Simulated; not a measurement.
System: TaRu.

The calculation's input:

```
crystal:
  lattice:
    - [1.654122, -2.341613, 0.0]
    - [1.654122, 2.341613, 0.0]
    - [0.0, 0.0, 4.162423]
  atoms:
    - { symbol: Ta, position: [0.5, 0.5, 0.5] }
    - { symbol: Ru, position: [0.0, 0.0, 0.0] }
hamiltonian:
  xc: pbesol
  pseudopotentials: { kind: paw }
kpoints:
  mp_grid: { grid: [10, 10, 7] }
scf:
  occupations: { method: fermi_dirac, width: 0.05 }
output:
  forces: true
  stress: true
  eigenvalues: true
  write_density: true
  write_potential: true
  elf: true
  volumetric_format: npy
relax:
  f_tol: 0.01
  max_steps: 40
  cell: { stress_tol: 0.05 }
```

Run with:

```sh
dft run input.yaml --threads 2 --pin off --max-ram 5632MiB --backend cpu --events-out ev --progress --plain --runs-dir out
```

Below, planes, directions and counts refer to the conventional cell (a = 3.02 Å, b = 3.02 Å, c = 3.41 Å, α = 90.00°, β = 90.00°, γ = 90.01°).

The fields are those of the run's last geometry, not of the input's.

Space group P4/mmm (the run itself found Cmmm); a cell that goes back to a database of computed crystals (as listed there, or changed since), not necessarily the ambient phase.

Computed with Kohn-Sham DFT of a periodic cell, PBEsol, built-in PAW.

Q: What will maps of the valence pseudo-density and electron localisation function show?

A: Ta–Ru (2.73 Å): ρ is about 0.37 e/Å³ halfway; the ELF is about 0.30 at the midpoint.

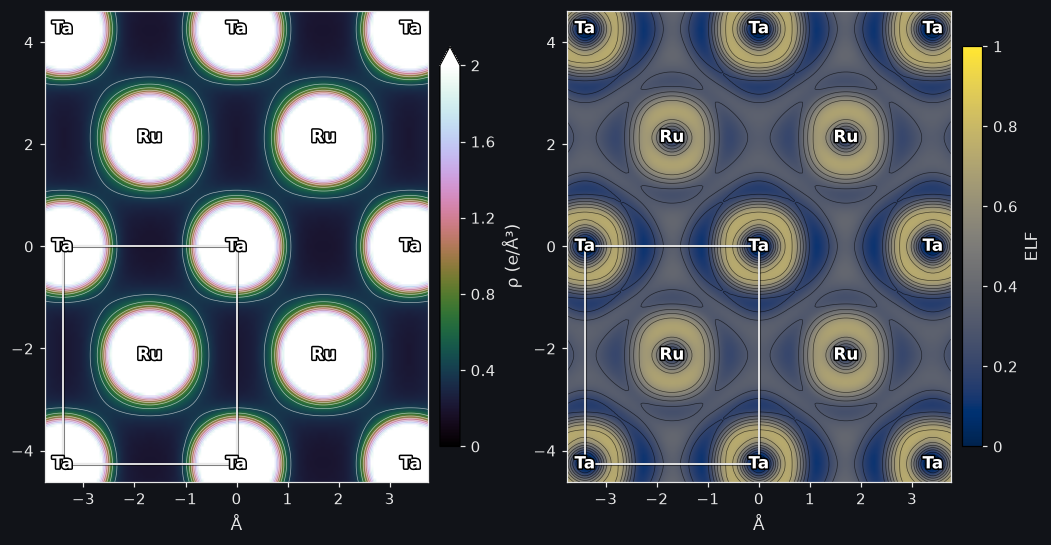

Computed valence pseudo-density and electron localisation function on the (11̄0) plane of the conventional cell, in this order. 

In a PAW calculation such maps are meaningful between the atoms, not at the nuclei.

Cost: the PBEsol cell relaxation behind this (2 atoms in its input) needed 51 s of wall time on 2 threads of Arm Neoverse V1, with a peak memory of 0.37 GiB. The host was shared with other jobs. The program was a development build.
